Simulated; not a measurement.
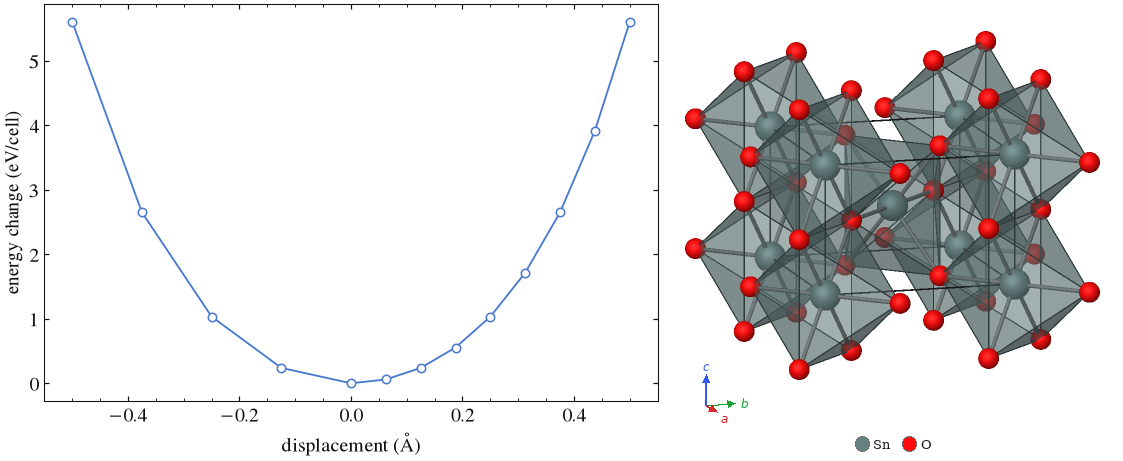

Plotted: energy change against displacement for SnO₂, space group P4_2/mnm (No. 136). The cell is drawn beside the plot.

Structure:
```xyz
6
Lattice="4.7602 0.0000 0.0000 0.0000 4.7602 0.0000 0.0000 0.0000 3.2006" Properties=species:S:1:pos:R:3 pbc="T T T"
Sn    0.0000    0.0000    0.0000
Sn    2.3801    2.3801    1.6003
O     1.4561    1.4561    0.0000
O     0.9240    3.8362    1.6003
O     3.3041    3.3041    0.0000
O     3.8362    0.9240    1.6003
```

How it was computed, with an electronic-structure code: all atoms of one element of a crystal moved along a line, all else fixed, by plane-wave density functional theory with PAW datasets, free energies less that of the undisturbed cell, pressure positive in compression; scalar-relativistic. Level: r2SCAN, no spin polarisation.

wave cutoff 500 eV; k mesh 6×6×8; occupations Gaussian; smearing width 0.05 eV; k shift (0, 0, 0) (mesh steps); start relaxed; moved element O; direction (0.7071, 0.7071, 0) (Cartesian unit vector).

The points at displacement −0.375, −0.125, 0.25 and 0.5 follow from computed ones by symmetry.

From this curve and the settings, what does the calculation give for the force along the direction (sum over moved atoms), pressure and gap on the k mesh at the same points?

The force along the direction (sum over moved atoms) falls from 31.0 eV/Å at displacement −0.5000 Å to −31.0 eV/Å at 0.5000 Å, and changes sign near 0.00 Å. The pressure goes from 34.9 GPa at displacement −0.5000 Å to 34.9 GPa at 0.5000 Å, not monotonically, with a low of 0.0 GPa at 0.0000 Å. The gap on the k mesh stays open and runs from 2.095 eV at displacement −0.5000 Å to 2.095 eV at 0.5000 Å, with its least value, 1.767 eV, at 0.0000 Å.

| displacement (Å) | force along the direction (sum over moved atoms) (eV/Å) | pressure (GPa) | gap on the k mesh (eV) |
| --- | --- | --- | --- |
| −0.5000 | 31.0 | 34.9 | 2.095 |
| −0.3750 | 17.4 | 18.0 | 1.945 |
| −0.2500 | 9.2 | 7.5 | 1.840 |
| −0.1250 | 3.9 | 1.8 | 1.784 |
| 0.0000 | 0.0 | 0.0 | 1.767 |
| 0.0625 | −1.9 | 0.4 | 1.771 |
| 0.1250 | −3.9 | 1.8 | 1.784 |
| 0.1875 | −6.3 | 4.1 | 1.806 |
| 0.2500 | −9.2 | 7.5 | 1.840 |
| 0.3125 | −12.8 | 12.0 | 1.886 |
| 0.3750 | −17.4 | 18.0 | 1.945 |
| 0.4375 | −23.4 | 25.5 | 2.016 |
| 0.5000 | −31.0 | 34.9 | 2.095 |

Time and hardware: 9 of the runs behind this (r2SCAN single point; inputs of 6 atoms) needed 7.9 to 17 s of wall time each (median 12 s), on 1 to 2 threads of Arm Neoverse V2 or Intel Xeon 6975P-C (Granite Rapids). Launch command of the longest: `dft run input.yaml --threads 1 --pin off --max-ram 2560MiB --backend cpu --events-out ev --progress --plain --runs-dir out`. The hosts were shared, so the times are rough. The program was a development build.
